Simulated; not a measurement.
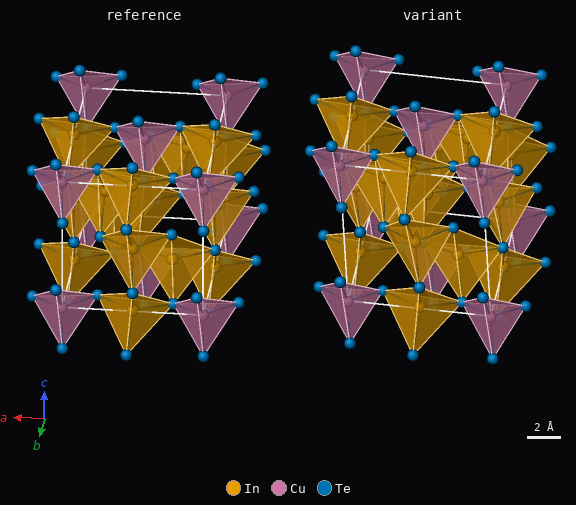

Left: a symmetric starting cell of In5CuTe8. Right: the same structure after one change, at the same scale. The picture is a polyhedral view of the conventional cell (2 times the calculation's cell), seen from a free direction. Lengths and directions refer to the drawn axes.

All numbers below come from an electronic-structure code, DFT PBE, scalar-relativistic, plane waves, PAW. Settings: plane-wave cutoff 420 eV; k-point mesh 6 × 6 × 4; occupations gaussian; smearing width 0.05 eV; no spin polarisation.

Question: What was changed?

Answer: The cell is strained by +11.5 % along [1 0 2], +1.1 % along b, −2.2 % along [2 0 −1] (volume +10.2 %) and atoms are displaced by up to 0.16 Å (root mean square over those that move 0.10 Å) relative to the cell: Cu 0.08 Å along +b. No relaxation follows. The starting cell wasn't computed here and needn't be at equilibrium, so the pressure needn't be due to the change alone.

Question: And its effect?

Answer: Among the bonded contacts that change: In–Te 2.870 → 2.975 to 3.105 Å, In–Te 2.791 → 2.793 to 3.012 Å, In–Te 2.822 → 2.878 to 2.891 Å, Cu–Te 2.599 → 2.608 to 2.640 Å. The space group stays C2 (No. 5). The pressure is −2.1 GPa (not all of it need come from the change, since the unchanged cell can be under pressure at this level too). The principal stresses (compression positive) are −0.7 GPa along [2 0 −1], −1.4 GPa along b, −4.2 GPa along [1 0 3]. The largest forces, 0.61 eV/Å, act on 2 Te atoms of the calculation's cell. The forces point partly back along the displacements (cosine −0.52).

Timing: the PBE single point behind this (14 atoms in its input) took 1.8 min (wall time) on 2 threads (processor not recorded). The command was `dft run input.yaml --threads 2 --pin off --max-ram 2662MiB --backend cpu --events-out ev --progress --plain --runs-dir out`. The program was a development build.
